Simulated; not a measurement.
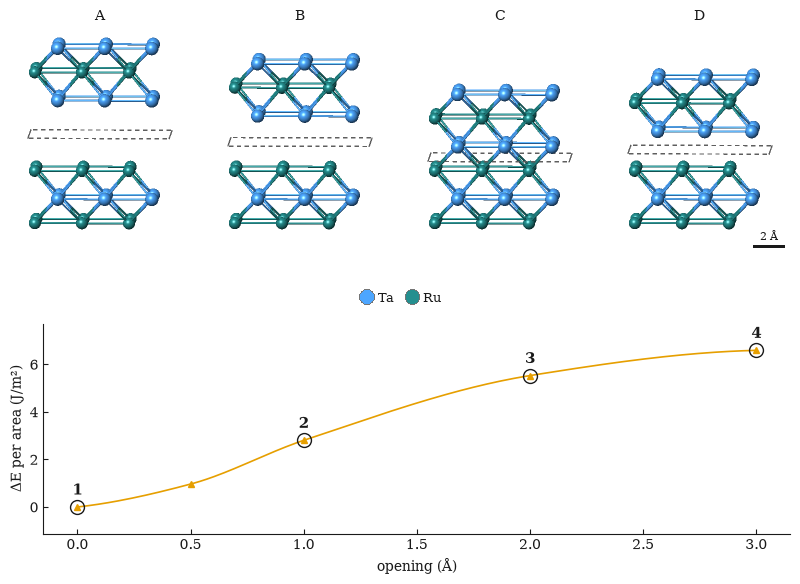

A scan of a crystal of TaRu (P4/mmm): the crystal is pulled apart rigidly along the normal of the (0 0 1) plane of the conventional cell, at a cut between a plane of Ru below and one of Ta above, 1.70 Å apart. One cut stands in each cell, which starts 10.2 Å high; nothing is relaxed, and the dashed outline marks the cut. The frames are shuffled; the numbered points of the plot belong to them. A ball-and-stick model of the layers on both sides of the cut, seen from the side, nearly along the cut plane.

These are results of DFT r2SCAN, scalar-relativistic, plane waves, PAW, not measurements. Set-up: plane-wave cutoff 500 eV; k-point mesh 19 × 19 × 6; occupations gaussian; smearing width 0.15 eV; no spin polarisation. Energies (free energies at the smearing named) are counted from the relaxed crystal.

Match the frames to the points.

Point 1 is frame C (the opening 0.00 Å, 0.00 J/m²); 2 is frame D (the opening 1.00 Å, 2.80 J/m²); 3 is frame B (the opening 2.00 Å, 5.53 J/m²); 4 is frame A (the opening 3.00 Å, 6.59 J/m²). At the widest opening, 3.00 Å, the energy has risen by 6.59 J/m², and it is still rising, so the work of separation is somewhat larger. The steepest rise lies between 0.50 Å and 1.00 Å, with a mean traction of about 37 GPa.

Timing: 5 of the runs behind this (r2SCAN single point; inputs of 6 atoms) took 68 s to 2.3 min of wall time each (median 94 s), on 2 threads of Intel Xeon Platinum 8375C (Ice Lake). Launch command: `dft run input.yaml --threads 2 --pin off --max-ram 5120MiB --backend cpu --events-out ev --progress --plain --runs-dir out`. The hosts were shared with other jobs. The program was a development build.
